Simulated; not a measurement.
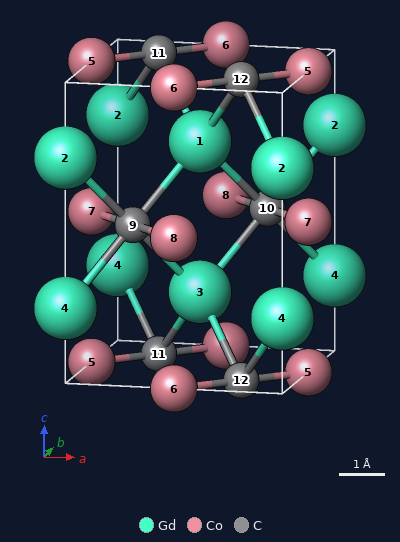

Figure 1. The structure (ball-and-stick view of the cell of the calculation, seen slightly off an axis; atoms are numbered from 1 in the order of the input). An atom can appear more than once, as a periodic image.

## Single-point calculation of GdCoC (part 1 of 2)

The run: single-point calculation of GdCoC (P4₂/mmc, 12 atoms in the cell). Method and program: DFT PBEsol, scalar-relativistic, plane waves, PAW, spin-polarised.

The structure derives from a Materials Project entry. It belongs to a series of runs on one base structure; here: all 4 sites taken by Gd. Figures and captions count atoms from 1; the log counts them from 0 in places.

**What the program printed**
```
Gd: projections on atomic orbitals take those of the free atom [Kr 4d10] 4f7 5s2 5p6 5d1 6s2, of charge +0.00 (hamiltonian.pseudopotentials.projection_atoms); the dataset's partial waves leave at most 2.5e-4 of an orbital's norm unspanned inside its sphere
Engine: dft, x86_64-unknown-linux-gnu
Pseudopotentials: kind: paw
Pseudopotential: Gd, paw, valence charge 18, recommended cutoff 420 eV (normal), Gd.paw
Pseudopotential: Co, paw, valence charge 17, recommended cutoff 420 eV (normal), Co.paw
Pseudopotential: C, paw, valence charge 4, recommended cutoff 420 eV (normal), C.paw
Functional definition: PBEsol
  exchange = pbesol_x
  correlation = pbesol_c
Crystal: 12 atoms, lattice volume = 179.275 Å³
Basis set: ecut = 420 eV, 3499 PW (Γ), exchange–correlation on 72×72×96 points (8 copies of the dense FFT grid, shifted against one another)
Bands: 113, of which v1, the nominal top of the filled ones, is band 78 counted from 1 (77 counted from 0)
Symmetry: 32 space group operations
Space group: P42/mmc (ITA 131), of the structure as read, at distance tolerance 5.6e-5 Å
Magnetic group: BNS 131.435 (UNI 1095), of the structure as read, at distance tolerance 5.6e-5 Å
k-points: 18 of 64
Non-local potential: Gd, projectors of the file, l = 0: 3, l = 1: 2, l = 2: 2, l = 3: 3
Non-local potential: Co, projectors of the file, l = 0: 3, l = 1: 2, l = 2: 3, l = 3: 1
Non-local potential: C, projectors of the file, l = 0: 2, l = 1: 2, l = 2: 1
PAW form: soft (Blöchl's): semilocal exchange-correlation on the pseudo side does not see the compensation charge
PAW frozen core: Gd, regenerated for the run's functional, and the local potential with it (the file was generated under x = pbe(κ = 0.804, μ = 0.2195149727645171), c = pbe(β = 0.06672455060314922))
PAW frozen core: Co, regenerated for the run's functional, and the local potential with it (the file was generated under x = pbe(κ = 0.804, μ = 0.2195149727645171), c = pbe(β = 0.06672455060314922))
PAW frozen core: C, regenerated for the run's functional, and the local potential with it (the file was generated under x = pbe(κ = 0.804, μ = 0.2195149727645171), c = pbe(β = 0.06672455060314922))
PAW one-centre angular grid: Gd, 590 points (default); XC on 64 Gauss nodes
PAW one-centre angular grid: Co, 590 points (default); XC on 64 Gauss nodes
PAW one-centre angular grid: C, 110 points (default); XC on 64 Gauss nodes
Initial density: superposition of atomic densities (chi_scale 0.1, normalization cell, long waves kept (reshape's long-wave potential 0.00 eV rms))
Starting moments: Σ|m| = 31.4 μB on 8 of 12 sites
Initial wavefunctions: pseudopotential atomic-orbital guess
Functional: x = pbesol(κ = 0.804, μ = 0.12345679012345678), c = pbesol(β = 0.046)
SCF iter   1: F=—  HF=-58269.864926 eV  |F-HF|=—  |Δ(HF+E_count)|=         —  Δρ=2.42e-1 (↑2.42e-1 ↓2.23e-1)  dr2=1.01e2  dr2_m=5.90e1  M=25.976 μB ∫|m|=30.333 μB  β_m=1.00  ethr=3.10e-3  ⟨swp⟩=4.9  Hψ=15836  notcnv=0  defer=35
preconditioner: auto → Kerker (q_TF=auto, 2.666 Å⁻¹)  [metal: Δε(μ)=0.018 eV  Ē_g=9.316 eV  σ=0.050 eV  W_gap=0.19  n_scr=56 (ndim 8)  ℏωp=29.9 eV  f_vac=0.000  D(μ)=13.01/eV (n_scr^D=136)]
spin=Collinear: Kerker preconditioning applied to the charge; magnetization (m = ρ↑ − ρ↓) channel mixes plain (no charge-response kernel on spin).
SCF iter   2: F=—  HF=-58263.082262 eV  |F-HF|=—  |Δ(HF+E_count)|=    6.78e0  Δρ=1.46e-1 (↑1.46e-1 ↓1.12e-1)  dr2=8.19e1  dr2_m=2.97e0  M=27.634 μB ∫|m|=28.868 μB  β_m=0.30  ethr=3.10e-3  ⟨swp⟩=3.3  Hψ=10346  notcnv=0  defer=535
SCF iter   3: F=—  HF=-58266.251155 eV  |F-HF|=—  |Δ(HF+E_count)|=    3.17e0  Δρ=4.35e-2 (↑3.30e-2 ↓4.35e-2)  dr2=4.05e0  dr2_m=1.41e0  M=27.269 μB ∫|m|=29.513 μB  β_m=0.30  ethr=3.10e-3  ⟨swp⟩=3.0  Hψ=8884  notcnv=0  defer=539
SCF iter   4: F=—  HF=-58271.731866 eV  |F-HF|=—  |Δ(HF+E_count)|=    5.48e0  Δρ=5.34e-2 (↑5.34e-2 ↓4.38e-2)  dr2=1.36e1  dr2_m=1.13e-1  M=25.666 μB ∫|m|=28.827 μB  β_m=0.30  ethr=2.59e-3  ⟨swp⟩=3.2  Hψ=7950  notcnv=0  defer=552
SCF iter   5: F=—  HF=-58272.636611 eV  |F-HF|=—  |Δ(HF+E_count)|=   9.05e-1  Δρ=3.08e-2 (↑2.69e-2 ↓3.08e-2)  dr2=1.73e0  dr2_m=1.01e0  M=27.295 μB ∫|m|=29.494 μB  β_m=0.30  ethr=2.59e-3  ⟨swp⟩=3.2  Hψ=8316  notcnv=0  defer=526
SCF iter   6: F=—  HF=-58273.485526 eV  |F-HF|=—  |Δ(HF+E_count)|=   8.49e-1  Δρ=2.19e-2 (↑1.82e-2 ↓2.19e-2)  dr2=8.61e-1  dr2_m=4.97e-1  M=27.341 μB ∫|m|=29.496 μB  β_m=0.30  ethr=1.11e-3  ⟨swp⟩=2.4  Hψ=5193  notcnv=0  defer=531
SCF iter   7: F=—  HF=-58273.846200 eV  |F-HF|=—  |Δ(HF+E_count)|=   3.61e-1  Δρ=1.38e-2 (↑1.06e-2 ↓1.38e-2)  dr2=3.75e-2  dr2_m=2.42e-1  M=27.288 μB ∫|m|=29.537 μB  β_m=0.30  ethr=5.52e-4  ⟨swp⟩=2.3  Hψ=4747  notcnv=0  defer=531
SCF iter   8: F=—  HF=-58274.068260 eV  |F-HF|=—  |Δ(HF+E_count)|=   2.22e-1  Δρ=9.38e-3 (↑7.95e-3 ↓9.38e-3)  dr2=1.05e-2  dr2_m=1.22e-1  M=27.286 μB ∫|m|=29.507 μB  β_m=0.30  ethr=2.40e-5  ⟨swp⟩=2.1  Hψ=6768  notcnv=0  defer=531
Mixer restart at iter 8: flushing history
spin-set hold released at iteration 8 (site moments contracting): the magnetisation degrees of freedom join the quasi-Newton model from the next iteration; the mixer history was flushed
SCF iter   9: F=—  HF=-58274.182417 eV  |F-HF|=—  |Δ(HF+E_count)|=   1.14e-1  Δρ=6.76e-3 (↑5.76e-3 ↓6.76e-3)  dr2=9.58e-3  dr2_m=6.17e-2  M=27.290 μB ∫|m|=29.490 μB  β_m=0.65  ethr=6.72e-6  ⟨swp⟩=2.0  Hψ=5903  notcnv=0  defer=531
SCF iter  10: F=—  HF=-58274.325980 eV  |F-HF|=—  |Δ(HF+E_count)|=   1.44e-1  Δρ=1.08e-2 (↑1.08e-2 ↓6.00e-3)  dr2=3.84e-1  dr2_m=1.09e-2  M=27.442 μB ∫|m|=29.328 μB  β_m=0.43  ethr=6.14e-6  ⟨swp⟩=3.1  Hψ=7794  notcnv=0  defer=531
SCF iter  11: F=—  HF=-58274.297061 eV  |F-HF|=—  |Δ(HF+E_count)|=   2.89e-2  Δρ=1.65e-3 (↑5.40e-4 ↓1.65e-3)  dr2=2.71e-3  dr2_m=1.68e-3  M=27.363 μB ∫|m|=29.407 μB  β_m=0.52  ethr=6.14e-6  ⟨swp⟩=2.3  Hψ=7679  notcnv=0  defer=531
SCF iter  12: F=—  HF=-58274.297004 eV  |F-HF|=—  |Δ(HF+E_count)|=   5.64e-5  Δρ=1.48e-3 (↑1.48e-3 ↓8.50e-4)  dr2=9.14e-4  dr2_m=2.15e-3  M=27.393 μB ∫|m|=29.364 μB  β_m=0.76  ethr=1.74e-6  ⟨swp⟩=2.3  Hψ=6045  notcnv=0  defer=525
SCF iter  13: F=—  HF=-58274.298298 eV  |F-HF|=—  |Δ(HF+E_count)|=   1.29e-3  Δρ=1.99e-3 (↑1.99e-3 ↓5.95e-4)  dr2=5.40e-3  dr2_m=2.21e-3  M=27.463 μB ∫|m|=29.291 μB  β_m=0.84  ethr=5.86e-7  ⟨swp⟩=2.1  Hψ=6316  notcnv=0  defer=525  recentre
SCF iter  14: F=—  HF=-58274.298670 eV  |F-HF|=—  |Δ(HF+E_count)|=   3.72e-4  Δρ=1.46e-3 (↑1.46e-3 ↓5.82e-4)  dr2=1.17e-3  dr2_m=1.65e-3  M=27.576 μB ∫|m|=29.138 μB  β_m=0.46  ethr=5.86e-7  ⟨swp⟩=2.2  Hψ=6442  notcnv=0  defer=525
SCF iter  15: F=—  HF=-58274.300195 eV  |F-HF|=—  |Δ(HF+E_count)|=   1.52e-3  Δρ=1.64e-3 (↑3.18e-4 ↓1.64e-3)  dr2=5.06e-3  dr2_m=8.30e-4  M=27.743 μB ∫|m|=28.937 μB  β_m=0.23  ethr=5.86e-7  ⟨swp⟩=2.0  Hψ=6663  notcnv=0  defer=525
SCF iter  16: F=—  HF=-58274.301015 eV  |F-HF|=—  |Δ(HF+E_count)|=   8.20e-4  Δρ=1.64e-3 (↑2.97e-4 ↓1.64e-3)  dr2=4.76e-3  dr2_m=9.21e-4  M=27.851 μB ∫|m|=28.809 μB  β_m=0.98  ethr=5.86e-7  ⟨swp⟩=2.0  Hψ=5096  notcnv=0  defer=525
SCF iter  17: F=—  HF=-58274.301732 eV  |F-HF|=—  |Δ(HF+E_count)|=   7.17e-4  Δρ=1.77e-3 (↑3.84e-4 ↓1.77e-3)  dr2=5.59e-3  dr2_m=1.05e-3  M=27.910 μB ∫|m|=28.744 μB  β_m=0.32  ethr=5.86e-7  ⟨swp⟩=2.0  Hψ=4933  notcnv=0  defer=525
SCF iter  18: F=—  HF=-58274.302438 eV  |F-HF|=—  |Δ(HF+E_count)|=   7.06e-4  Δρ=1.13e-3 (↑5.49e-4 ↓1.13e-3)  dr2=1.09e-3  dr2_m=8.73e-4  M=28.045 μB ∫|m|=28.585 μB  β_m=1.00  ethr=5.86e-7  ⟨swp⟩=2.1  Hψ=6518  notcnv=0  defer=525
SCF iter  19: F=—  HF=-58274.304090 eV  |F-HF|=—  |Δ(HF+E_count)|=   1.65e-3  Δρ=7.40e-4 (↑2.95e-4 ↓7.40e-4)  dr2=8.90e-4  dr2_m=2.22e-4  M=28.259 μB ∫|m|=28.463 μB  β_m=0.43  ethr=5.86e-7  ⟨swp⟩=2.0  Hψ=6384  notcnv=0  defer=525
SCF iter  20: F=—  HF=-58274.304110 eV  |F-HF|=—  |Δ(HF+E_count)|=   2.01e-5  Δρ=8.41e-4 (↑8.41e-4 ↓3.91e-4)  dr2=1.15e-3  dr2_m=3.35e-4  M=28.421 μB ∫|m|=28.610 μB  β_m=0.74  ethr=5.70e-7  ⟨swp⟩=2.0  Hψ=6520  notcnv=0  defer=525
SCF iter  21: F=—  HF=-58274.303345 eV  |F-HF|=—  |Δ(HF+E_count)|=   7.65e-4  Δρ=1.18e-3 (↑1.18e-3 ↓4.38e-4)  dr2=1.23e-3  dr2_m=8.89e-4  M=28.139 μB ∫|m|=28.469 μB  β_m=0.67  ethr=5.70e-7  ⟨swp⟩=2.4  Hψ=7024  notcnv=0  defer=525
SCF iter  22: F=—  HF=-58274.304122 eV  |F-HF|=—  |Δ(HF+E_count)|=   7.78e-4  Δρ=3.76e-4 (↑3.76e-4 ↓1.72e-4)  dr2=9.10e-5  dr2_m=1.12e-4  M=28.296 μB ∫|m|=28.493 μB  β_m=0.67  ethr=5.70e-7  ⟨swp⟩=2.0  Hψ=6476  notcnv=0  defer=525
SCF iter  23: F=—  HF=-58274.304161 eV  |F-HF|=—  |Δ(HF+E_count)|=   3.89e-5  Δρ=1.54e-4 (↑1.54e-4 ↓1.34e-4)  dr2=6.84e-6  dr2_m=3.07e-5  M=28.316 μB ∫|m|=28.511 μB  β_m=0.83  ethr=5.83e-8  ⟨swp⟩=2.1  Hψ=5377  notcnv=0  defer=525
SCF iter  24: F=—  HF=-58274.304161 eV  |F-HF|=—  |Δ(HF+E_count)|=   2.15e-7  Δρ=1.77e-4 (↑1.77e-4 ↓1.22e-4)  dr2=1.28e-5  dr2_m=3.44e-5  M=28.364 μB ∫|m|=28.555 μB  β_m=0.83  ethr=4.39e-9  ⟨swp⟩=3.0  Hψ=8302  notcnv=0  defer=525
SCF iter  25: F=—  HF=-58274.304185 eV  |F-HF|=—  |Δ(HF+E_count)|=   2.38e-5  Δρ=1.16e-5 (↑6.02e-6 ↓1.16e-5)  dr2=3.65e-7  dr2_m=4.20e-8  M=28.338 μB ∫|m|=28.531 μB  β_m=0.86  ethr=4.39e-9  ⟨swp⟩=2.8  Hψ=6669  notcnv=0  defer=525
SCF iter  26: F=—  HF=-58274.304185 eV  |F-HF|=—  |Δ(HF+E_count)|=   1.39e-7  Δρ=1.08e-5 (↑8.32e-6 ↓1.08e-5)  dr2=6.73e-8  dr2_m=1.37e-7  M=28.337 μB ∫|m|=28.530 μB  β_m=0.93  ethr=6.41e-11  ⟨swp⟩=11.1  Hψ=20959  notcnv=0
SCF iter  27: F=—  HF=-58274.304185 eV  |F-HF|=—  |Δ(HF+E_count)|=   8.56e-8  Δρ=5.80e-6 (↑4.04e-6 ↓5.80e-6)  dr2=1.38e-7  dr2_m=1.35e-9  M=28.339 μB ∫|m|=28.532 μB  β_m=0.75  ethr=4.31e-11  ⟨swp⟩=4.8  Hψ=14670  notcnv=0
SCF iter  28: F=-58274.304185 eV  HF=-58274.304185 eV  |F-HF|=8.93e-9  |Δ(HF+E_count)|=   9.74e-9  Δρ=2.22e-6 (↑2.22e-6 ↓7.83e-7)  dr2=1.17e-8  dr2_m=1.12e-9  M=28.339 μB ∫|m|=28.532 μB  ethr=4.31e-11  ⟨swp⟩=2.4  Hψ=11290  notcnv=0
SCF 1 converged in 28 iterations: F = -58274.304185 eV  dr2 = 1.17e-8
  greatest PAW one-centre occupation: 1.000 electrons in one spin orbital (limit 2), on the Co atom at site 7 (counted from 0), in its partial waves of l = 0
```

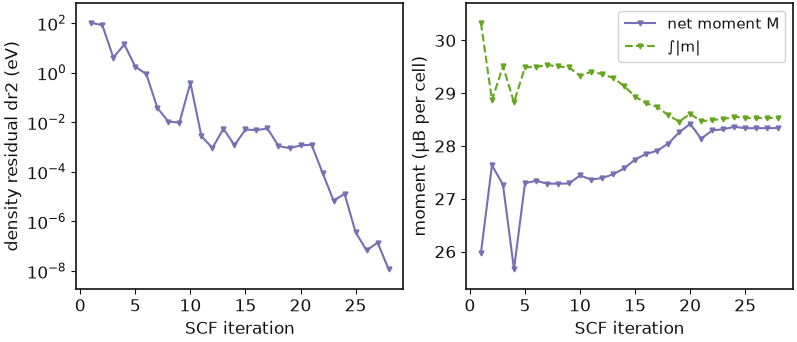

Figure 2. Convergence of the self-consistent field: density residual dr2 and magnetic moment against the SCF iteration. The residual falls unevenly and jumps up by a factor of two or more 5 times on the way down. The net moment goes from 26.0 to 28.3 μB per cell.

```
SCF converged after 28 iterations
Magnetization: 28.3391 μB (92.1695 up, 63.8305 down)
Absolute magnetization: 28.5357 μB (∫|ρ↑−ρ↓|, with the PAW one-centre terms)
Spin contamination: 0.0851 ħ² per cell (⟨S²⟩ above its minimum at these occupations)
Per-site moments (μB) at R_I (Å): [(6.847425419011618, 1.0315679002144873), (6.847425419011623, 1.031567900214487), (6.847425419011618, 1.0315679002144873), (6.847425419011623, 1.031567900214487), (0.040140590596900005, 0.7393315199531251), (0.04014059059690015, 0.7393315199531251), (0.040140590596900005, 0.7393315199531251), (0.04014059059690012, 0.7393315199531251), (-0.01962248001286686, 0.7393315199531251), (-0.01962248001286682, 0.7393315199531251), (-0.019622480012866476, 0.7393315199531251), (-0.019622480012866567, 0.7393315199531251)]
Free energy (F): -58274.304185 eV
Harris-Foulkes:  -58274.304185 eV  (|F-HF|=8.93e-9)
Internal energy: -58274.294499 eV  (E = F + TS)
E sigma→0 (E₀):  -58274.299342 eV
Entropy (-TS):   -0.009686 eV (-0.807 meV/atom)
Fermi energy:    14.499032 eV
--- Per-component energies (eV) ---
  E_band       = -1017.858613
  E_kinetic    = 3803.774443
  E_local      = -21486.410518  (includes V_loc(G=0)·N_el)
  E_nonlocal   = 3084.616390
  E_hartree    = 9024.298235
  E_xc         = -1757.379658
  E_vxc        = -2076.761531  (∫ρ·V_xc dr)
  E_paw        = -31692.335530  (= ΣΔE_a)
  E_vpaw       = -2391.688647  (= ΣTr[D̂ρ^β])
  E_aug_tail   = 0.000299  (compensation charges beyond the density's cutoff)
  E_ewald      = -19254.340920
  E_core_change = 3.482762  (= ΣΔE_core)
  E_smearing   = -0.009686  (= −TS)
  E_closure    = -0.000000  (closes the sum)
  Σ components = -58274.304185   (vs F -58274.304185, Δ=0.00e0)
--- Forces (eV/Å), atoms counted from 1 ---
  atom   1  Gd     0.00000000     0.00000000     0.00000000
  atom   2  Gd     0.00000000     0.00000000     0.00000000
  atom   3  Gd     0.00000000    -0.00000000    -0.00000000
  atom   4  Gd     0.00000000    -0.00000000    -0.00000000
  atom   5  Co     0.00000000    -0.00000000    -0.00000000
  atom   6  Co     0.00000000    -0.00000000    -0.00000000
  atom   7  Co     0.00000000    -0.00000000    -0.00000000
  atom   8  Co     0.00000000     0.00000000    -0.00000000
  atom   9  C      0.00000000     0.00000000     0.00000000
  atom  10  C      0.00000000     0.00000000     0.00000000
  atom  11  C      0.00000000     0.00000000     0.00000000
  atom  12  C      0.00000000     0.00000000     0.00000000
  max |Σ_I F_I| component: 4.34e-19 eV/Å
--- Stress (GPa, compression-positive) ---
       -0.416972       0.000000      -0.000000
        0.000000      -0.416972      -0.000000
       -0.000000      -0.000000       0.373297
  P = ⅓ Tr σ = -0.1535 GPa (-1.535 kbar)
--- Band table (eV; the first three rows and the last of 36) ---
```

Time and hardware: the PBEsol single point behind this (12 atoms in its input) took 8.5 s (wall time) on 8 threads of Intel Xeon Platinum 8559C (Emerald Rapids), with a peak memory of 1.4 GiB. The command was `dft run input.yaml --threads 8 --pin off --max-ram 14336MiB --backend cpu --events-out ev --progress --plain --runs-dir out`. The host was shared with other jobs. The program was a development build.
